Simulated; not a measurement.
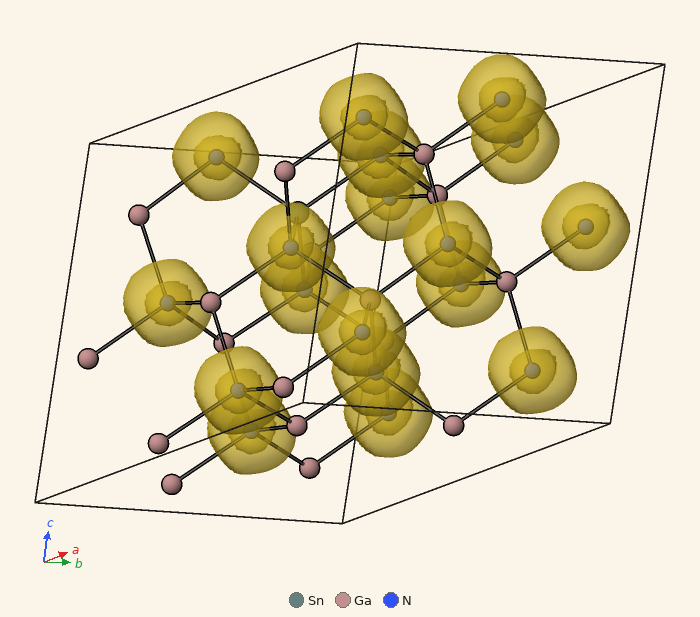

Ga₁₇SnN₁₈ (cell charge +1, with a compensating background) (cell with a defect). Isosurface of the ELF at 0.7 (yellow), seen at an oblique angle. Only the valence region is drawn (cores and ρ < 0.01 e/Å³ removed). Sticks mark near contacts.

Method: DFT PBE, scalar-relativistic, plane waves, PAW.

What do the ELF domains correspond to?

Answer. At this value the surface marks out 18 regions wrapped around N (the valence shell of each), counted in one cell of 36 atoms. Any copies at cell faces, edges or corners count once. Along the contacts the grid gives the following. Ga–N (1.95 Å): the ELF peaks at about 0.85 in the valence shell of N, 0.7 Å from its nucleus, and is about 0.50 at the midpoint. Sn–N (2.06 Å): the ELF peaks at about 0.80 in the valence shell of N, 0.7 Å from its nucleus, and is about 0.35 at the midpoint.

Time and hardware: the PBE relaxation behind this (36 atoms in its input) took 26 s of wall time on 8 threads of Arm Neoverse V1, with a peak memory of 1.2 GiB. The host was shared, and the program was a development build.
